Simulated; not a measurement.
# AlCu: single-point calculation

The run: single-point calculation of AlCu (Pm-3m, 2 atoms in the cell). Method and program: DFT r2SCAN, scalar-relativistic, plane waves, PAW, no spin polarisation.

The structure derives from a Materials Project entry. It belongs to a series of runs on one base structure; here: strain +0.080 along x and y, +0.080 along z, atoms carried along. Figures and captions count atoms from 1; the log counts them from 0 in places.

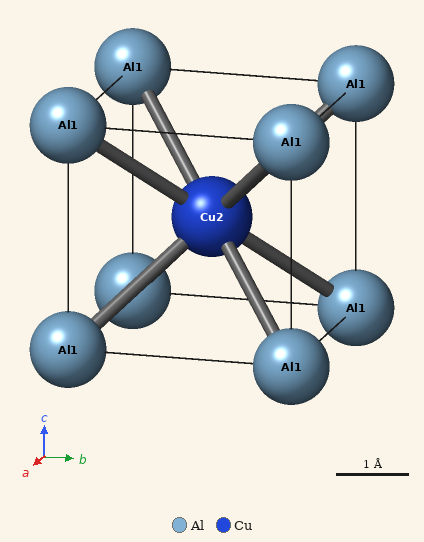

Figure 1. The structure as given in the input (ball-and-stick view of the cell of the calculation, seen slightly off an axis; atoms are numbered from 1 in the order of the input).

Key numbers:

| quantity | value |
| --- | --- |
| outcome | converged |
| space group (tolerance 0.01 Å) | Pm-3m (221) |
| electrons treated | 22 |
| free energy | −7171.3708 eV |
| Fermi energy | 9.463 eV |
| gap on the k-point mesh | none (metallic) |
| pressure | −18.76 GPa |
| largest force (length of the vector) | under 0.001 eV/Å |
| hardware | 1 thread of AMD EPYC (Zen 3), 189 GiB of memory available, shared host |
| wall time | 19 s |
| peak memory | 0.45 GiB |

Remarks:

The cell is under a tension of 18.8 GPa at this level, so it is not at its volume of zero pressure.

Input file:
```yaml
crystal:
  lattice:
    - [3.23730972, 0.0, 0.0]
    - [0.0, 3.23730972, 0.0]
    - [0.0, 0.0, 3.23730972]
  atoms:
    - { symbol: Al, position: [0.0, 0.0, 0.0] }
    - { symbol: Cu, position: [0.5, 0.5, 0.5] }
basis:
  ecutwfc: 500
kpoints:
  mp_grid: { grid: [16, 16, 16] }
hamiltonian:
  xc: r2scan
scf:
  occupations: { method: gaussian, width: 0.15 }
output:
  forces: true
  stress: true
  eigenvalues: true
  write_density: true
  write_potential: true
  elf: true
  volumetric_format: npy
```

Run as:
```bash
dft run input.yaml --threads 1 --pin off --max-ram 2560MiB --backend cpu --events-out ev --progress --plain --runs-dir out
```

The program's output:
```
Engine: dft, x86_64-unknown-linux-gnu
Pseudopotentials: kind: paw
Pseudopotential: Al, paw, valence charge 3, recommended cutoff 500 eV (meta_gga), Al.paw
Pseudopotential: Cu, paw, valence charge 19, recommended cutoff 500 eV (meta_gga), Cu.paw
Functional definition: r2SCAN
  parameter k0 = 0.174
  parameter k1 = 0.065
  parameter a1 = 4.9479
  exchange = r2scan_x(k0 = k0, k1 = k1, a1 = a1)
  correlation = r2scan_c
Crystal: 2 atoms, lattice volume = 33.928 Å³
Basis set: ecut = 500 eV, 847 PW (Γ), exchange–correlation on 96×96×96 points (64 copies of the dense FFT grid, shifted against one another)
Bands: 15, of which v1, the nominal top of the filled ones, is band 11 counted from 1 (10 counted from 0)
Symmetry: 48 space group operations
Space group: Pm-3m (ITA 221), of the structure as read, at distance tolerance 3.2e-5 Å
k-points: 165 of 4096
Non-local potential: Al, projectors of the file, l = 0: 2, l = 1: 2, l = 2: 1
Non-local potential: Cu, projectors of the file, l = 0: 3, l = 1: 2, l = 2: 3, l = 3: 1
PAW form: soft (Blöchl's): semilocal exchange-correlation on the pseudo side does not see the compensation charge
PAW frozen core: Al, regenerated for the run's functional (the file was generated under x = pbe(κ = 0.804, μ = 0.2195149727645171), c = pbe(β = 0.06672455060314922))
PAW frozen core: Cu, regenerated for the run's functional (the file was generated under x = pbe(κ = 0.804, μ = 0.2195149727645171), c = pbe(β = 0.06672455060314922))
PAW one-centre angular grid: Al, 302 points (default); XC on 160 Gauss nodes
PAW one-centre angular grid: Cu, 590 points (default); XC on 160 Gauss nodes
Initial density: superposition of atomic densities (neutral atoms: chi_scale 0, normalization atom), corrected by the library's trained network
Initial wavefunctions: pseudopotential atomic-orbital guess
Functional: x = r2scan, c = r2scan; τ floored in thin density (d = 2e-4 eV/Å³)
SCF iter   1: F=—  HF=-7171.396941 eV  |F-HF|=—  |Δ(HF+E_count)|=         —  Δρ=3.04e-2  dr2=2.17e-1  dr2_τ=2.88e-3  ethr=1.77e-3  ⟨swp⟩=4.2  Hψ=11132  notcnv=0
preconditioner: auto → none  [metal: Δε(μ)=0.012 eV  Ē_g=8.873 eV  σ=0.150 eV  W_gap=0.04  n_scr=6 (ndim 8)  ℏωp=23.9 eV  f_vac=0.000  D(μ)=0.70/eV (n_scr^D=0)  sad-step TF]
SCF iter   2: F=—  HF=-7171.402291 eV  |F-HF|=—  |Δ(HF+E_count)|=   5.35e-3  Δρ=2.22e-2  dr2=8.58e-2  dr2_τ=1.20e-3  ethr=9.86e-4  ⟨swp⟩=2.0  Hψ=5413  notcnv=0  defer=18
SCF iter   3: F=—  HF=-7171.371707 eV  |F-HF|=—  |Δ(HF+E_count)|=   3.06e-2  Δρ=2.72e-3  dr2=3.38e-3  dr2_τ=1.24e-5  ethr=3.90e-4  ⟨swp⟩=2.0  Hψ=4249  notcnv=0  defer=17
SCF iter   4: F=—  HF=-7171.370777 eV  |F-HF|=—  |Δ(HF+E_count)|=   9.30e-4  Δρ=1.11e-3  dr2=3.88e-4  dr2_τ=1.34e-6  ethr=1.53e-5  ⟨swp⟩=2.3  Hψ=4400  notcnv=0  defer=17
SCF iter   5: F=—  HF=-7171.370822 eV  |F-HF|=—  |Δ(HF+E_count)|=   4.54e-5  Δρ=4.92e-4  dr2=9.99e-5  dr2_τ=9.59e-7  ethr=1.76e-6  ⟨swp⟩=2.0  Hψ=3404  notcnv=0  defer=17
SCF iter   6: F=—  HF=-7171.370815 eV  |F-HF|=—  |Δ(HF+E_count)|=   7.82e-6  Δρ=2.19e-4  dr2=2.37e-5  dr2_τ=2.01e-7  ethr=4.54e-7  ⟨swp⟩=1.0  Hψ=2490  notcnv=0  defer=17
SCF iter   7: F=—  HF=-7171.370810 eV  |F-HF|=—  |Δ(HF+E_count)|=   4.26e-6  Δρ=5.57e-5  dr2=1.25e-6  dr2_τ=5.05e-9  ethr=1.08e-7  ⟨swp⟩=1.5  Hψ=2750  notcnv=0  defer=17
SCF iter   8: F=-7171.370810 eV  HF=-7171.370810 eV  |F-HF|=1.45e-9  |Δ(HF+E_count)|=   1.89e-7  Δρ=2.12e-6  dr2=2.29e-9  dr2_τ=3.56e-11  ethr=4.55e-10  ⟨swp⟩=5.9  Hψ=13918  notcnv=0
SCF 1 converged in 8 iterations: F = -7171.370810 eV  dr2 = 2.29e-9
  greatest PAW one-centre occupation: 1.000 electrons in one spin orbital (limit 2), on the Cu atom at site 1 (counted from 0), in its partial waves of l = 0
```

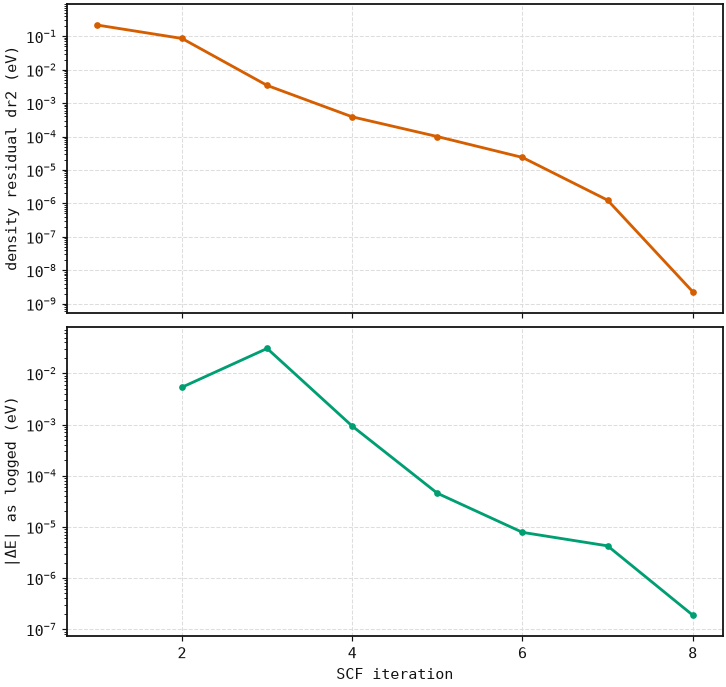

Figure 2. Convergence of the self-consistent field: density residual dr2 and size of the energy change against the SCF iteration. The residual falls at every step.

```
SCF converged after 8 iterations
Free energy (F): -7171.370810 eV
Harris-Foulkes:  -7171.370810 eV  (|F-HF|=1.45e-9)
Internal energy: -7171.362166 eV  (E = F + TS)
E sigma→0 (E₀):  -7171.366488 eV
Entropy (-TS):   -0.008644 eV (-4.322 meV/atom)
Fermi energy:    9.462709 eV
--- Per-component energies (eV) ---
  E_band       = -514.499426
  E_kinetic    = 317.747666
  E_local      = -5574.191361  (includes V_loc(G=0)·N_el)
  E_nonlocal   = 406.099416
  E_hartree    = 2487.945519
  E_xc         = -117.480085
  E_vxc        = -151.929773  (∫ρ·V_xc dr)
  E_paw        = -2153.031074  (= ΣΔE_a)
  E_vpaw       = -498.348537  (= ΣTr[D̂ρ^β])
  E_aug_tail   = 0.000146  (compensation charges beyond the density's cutoff)
  E_vtau       = 10.235805  (kinetic-family band-sum trace: ∫τ·v_τ [+ j·A + Jᵃ·Aᵃ] dr)
  E_ewald      = -2538.091176
  E_core_change = -0.361216  (= ΣΔE_core)
  E_smearing   = -0.008644  (= −TS)
  E_closure    = 0.000000  (closes the sum)
  Σ components = -7171.370810   (vs F -7171.370810, Δ=0.00e0)
--- Forces (eV/Å), atoms counted from 1 ---
  atom   1  Al    -0.00000000     0.00000000    -0.00000000
  atom   2  Cu     0.00000000     0.00000000     0.00000000
  max |Σ_I F_I| component: 1.62e-29 eV/Å
--- Stress (GPa, compression-positive) ---
      -18.755115       0.000000       0.000000
        0.000000     -18.755115       0.000000
        0.000000       0.000000     -18.755115
  P = ⅓ Tr σ = -18.7551 GPa (-187.551 kbar)
--- Band table (eV; the first three rows and the last of 165) ---
  k-point 0: bands = ["-107.4827", "-63.3041", "-63.3041", "-63.3041", "-0.7459", "5.6315", "5.6315", "6.3716", "6.3716", "6.3716", "13.1584", "13.1584", "13.1584", "15.7685", "15.7685"]
  k-point 1: bands = ["-107.4827", "-63.3042", "-63.3041", "-63.3041", "-0.6863", "5.6327", "5.6385", "6.3578", "6.3578", "6.3730", "12.4102", "13.2293", "13.2293", "15.7979", "16.3235"]
  k-point 2: bands = ["-107.4827", "-63.3045", "-63.3041", "-63.3041", "-0.5076", "5.6301", "5.6586", "6.3194", "6.3194", "6.3770", "11.0848", "13.4396", "13.4396", "15.8854", "16.8856"]
  k-point 164: bands = ["-107.4824", "-63.3065", "-63.3065", "-63.3065", "5.1520", "5.1520", "5.1520", "6.6169", "6.6169", "10.4482", "10.8157", "10.8157", "10.8157", "11.4140", "11.4140"]
```

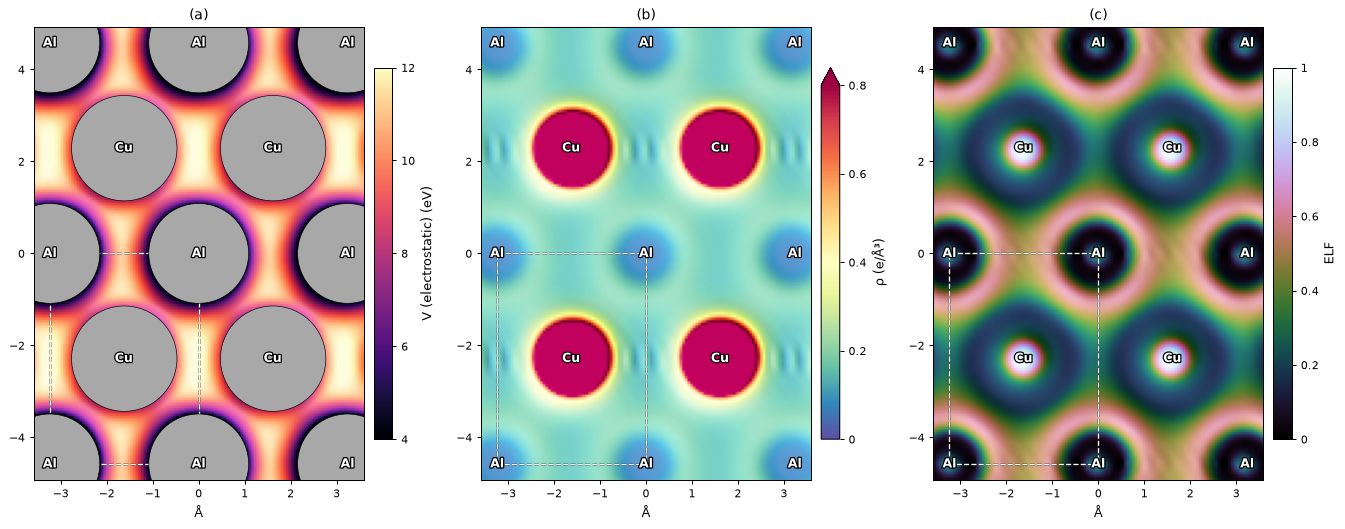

Figure 3. (a) electrostatic potential (local pseudopotential plus Hartree) felt by an electron; (b) valence charge density (pseudo); (c) electron localisation function on the (110) plane of the conventional cell. Grey discs, where drawn, cover atomic cores. The section cuts through Al and Cu sites. Al–Cu (2.80 Å): ρ at the midpoint is about 0.19 e/Å³; the ELF is about 0.45 at the midpoint, as expected for nearly free electrons, as in a simple metal. Away from the nuclei the density in this plane falls to 0.11 e/Å³ at its lowest. The strong features right at Cu lie inside the PAW spheres (semicore, d or f shells) and say nothing about bonding. Outside the cores the potential energy rises away from the atoms and is highest about 1.6 Å from the nearest atoms; outside the discs it spans about 8 eV, and its zero is arbitrary. The fields are those of the smooth PAW valence density.

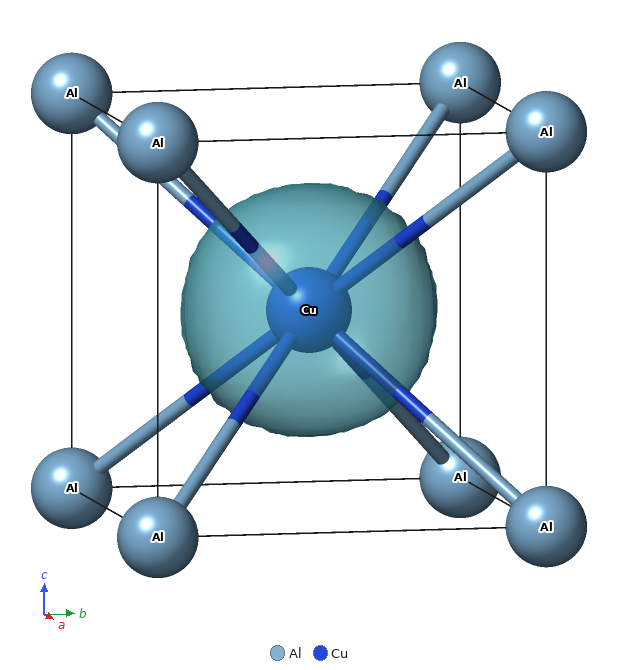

Figure 4. Isosurface of the valence charge density (pseudo) at 0.3 e/Å³ (cyan), seen slightly off an axis. Sticks mark near contacts. The outline is the cell set on symmetry axes. At this value the density breaks into separate islands; it holds about 80 % of the electrons treated as valence (semicore included). It is pinched off along the Al–Cu (2.80 Å) contacts. On the grid the lowest density along these lines, outside the cores, is 0.18 e/Å³ (Al–Cu, 2.80 Å).
